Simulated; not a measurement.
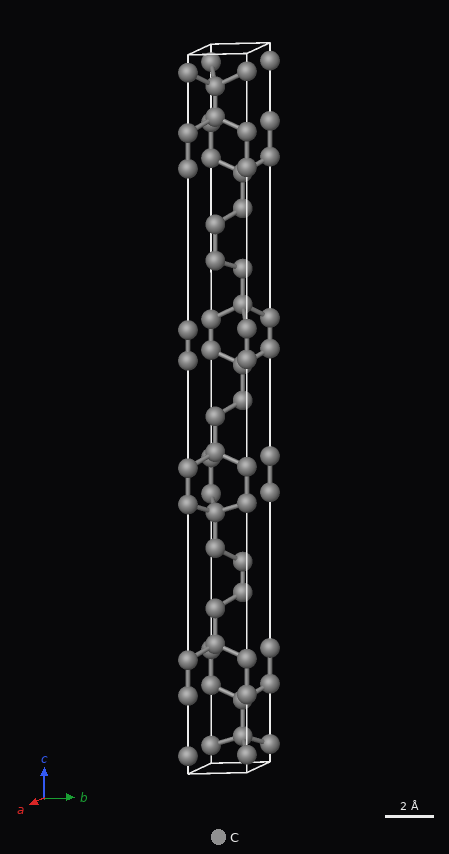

Ball-and-stick representation of a periodic structure, projected slightly off an axis. The frame is the conventional unit cell; atoms at its boundary are shown with their periodic copies.

Bonds shown: C–C up to 1.76 Å (cut-off distances).

The composition is C.

Q: What are the neighbours of C?

A: Four C in a distorted tetrahedral arrangement at about 1.3 to 1.6 Å.

Q: What is the topology of the bonding, in broad terms?

A: The bonds build a three-dimensional framework.

The model was built from an entry, possibly a prediction, of the Crystallography Open Database. The cell was then strained or its atoms displaced on purpose. It was the input of a calculation with the program.

At this level of theory the cell isn't at rest (compressed, at 6 GPa and force components up to 15.4 eV/Å), so its distances can differ from those at equilibrium, the more so the softer the solid.

Run time: the PBEsol single point behind this (10 atoms in its input) took 21 s of wall time on 2 threads of Intel Xeon at 2.7 GHz, with a peak memory of 0.51 GiB. The host was shared, so the time is rough. The program was a development build.
